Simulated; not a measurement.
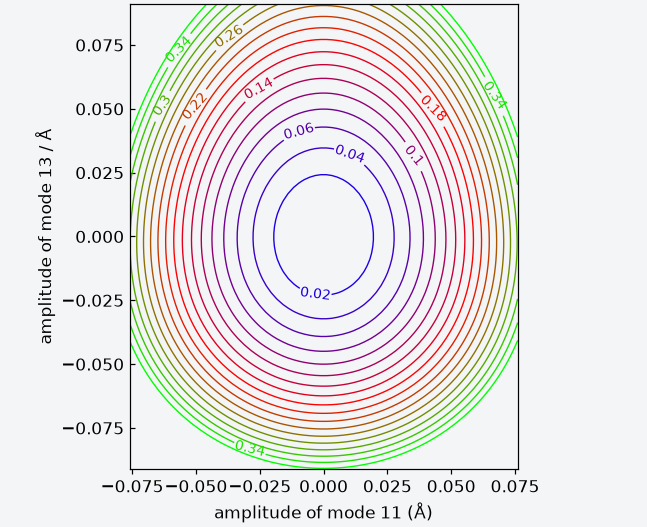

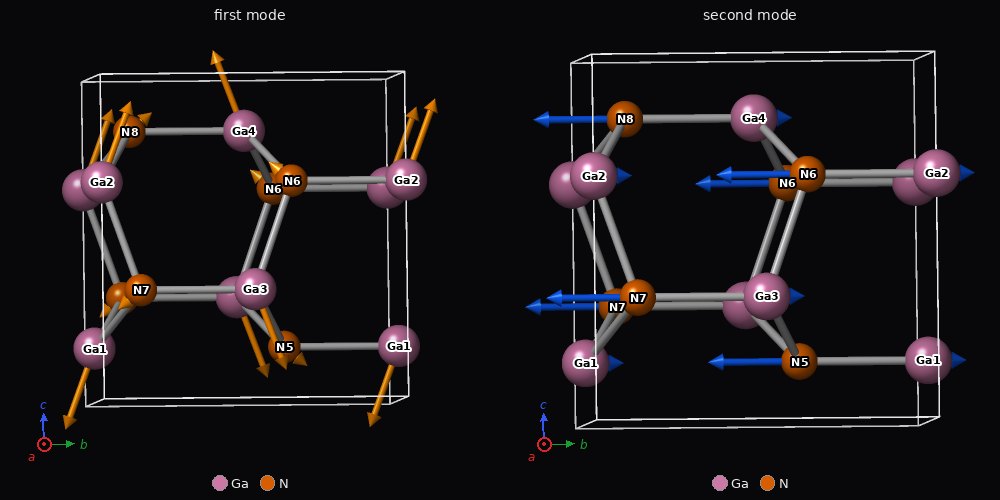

Energy landscape of GaN (P6_3mc, No. 186; 8 atoms in the cell). The energy is mapped over two normal modes frozen in (zone-centre modes of the 8-atom cell of this scan, which folds in the wave vector (0, 1/2, 0) of the primitive cell). Coordinates scanned: (1) amplitude of mode 11 (318 cm⁻¹), largest displacement; (2) amplitude of mode 13 (538 cm⁻¹), largest displacement. Nothing is relaxed (the cell and all other modes fixed). The scan uses an 11 × 11 grid; 66 points were computed and 55 follow by symmetry. Points are written as (first, second). Energies are in eV per cell, from the lowest grid point. Computed with DFT LDA, scalar-relativistic, plane waves, PAW. Settings: cutoff 520 eV, k-mesh 8×6×6 in the order of the run's cell vectors, gaussian smearing 0.05 eV, no spin polarisation.

Drawn: contour lines labelled in eV (none above 0.36). Between grid points the surface is interpolated. The second picture is the structure at the lowest point

What does the map say about the system?

Answer. The lowest grid point is at (0.000 Å, 0.000 Å). It is the only kind of minimum in the scanned range. The highest grid point, (−0.076 Å, −0.091 Å), lies 0.651 eV above the lowest. The gap on the k-mesh is 2.1 eV at the lowest point and runs from 1.9 to 2.1 eV over the map.

Grid values (eV):

```
second ↓, first →  −0.076  −0.061  −0.046  −0.030  −0.015  0.000  0.015  0.030  0.046  0.061  0.076
            0.091   0.566   0.449   0.359   0.294   0.255  0.243  0.255  0.294  0.359  0.449  0.566
            0.073   0.480   0.365   0.276   0.213   0.175  0.162  0.175  0.213  0.276  0.365  0.480
            0.055   0.409   0.296   0.208   0.145   0.107  0.095  0.107  0.145  0.208  0.296  0.409
            0.036   0.353   0.242   0.155   0.093   0.056  0.044  0.056  0.093  0.155  0.242  0.353
            0.018   0.317   0.207   0.121   0.060   0.024  0.011  0.024  0.060  0.121  0.207  0.317
            0.000   0.302   0.193   0.109   0.048   0.012  0.000  0.012  0.048  0.109  0.193  0.302
           −0.018   0.311   0.203   0.120   0.060   0.024  0.012  0.024  0.060  0.120  0.203  0.311
           −0.036   0.347   0.241   0.158   0.099   0.063  0.051  0.063  0.099  0.158  0.241  0.347
           −0.055   0.413   0.308   0.226   0.167   0.132  0.120  0.132  0.167  0.226  0.308  0.413
           −0.073   0.513   0.409   0.327   0.269   0.234  0.222  0.234  0.269  0.327  0.409  0.513
           −0.091   0.651   0.547   0.466   0.408   0.373  0.361  0.373  0.408  0.466  0.547  0.651
```

The input of one point:

```yaml
crystal:
  lattice:
    - [-3.1515767111, 0.0, 0.0]
    - [0.0, 0.0, -5.1382481593]
    - [0.0, -5.4586909876, 0.0]
  atoms:
    - { symbol: Ga, position: [0.5, 0.0007012529, 0.1666666667] }
    - { symbol: Ga, position: [0.0, 0.0007012529, 0.6666666667] }
    - { symbol: Ga, position: [0.0, 0.5007012529, 0.3333333333] }
    - { symbol: Ga, position: [0.5, 0.5007012529, 0.8333333333] }
    - { symbol: "N", position: [0.5, 0.6242987471, 0.1666666667] }
    - { symbol: "N", position: [0.0, 0.6242987471, 0.6666666667] }
    - { symbol: "N", position: [0.0, 0.1242987471, 0.3333333333] }
    - { symbol: "N", position: [0.5, 0.1242987471, 0.8333333333] }
basis:
  ecutwfc: 520.0
kpoints:
  mp_grid: { grid: [8, 6, 6] }
hamiltonian:
  xc: lda
  pseudopotentials: { kind: paw, paw: { folder: soft_1 } }
scf:
  occupations: { method: gaussian, width: 0.05 }
output:
  forces: true
  stress: true
  eigenvalues: true
```

The whole map (66 points run) took 15 min on 4 threads of Arm Neoverse V1 (shared host).
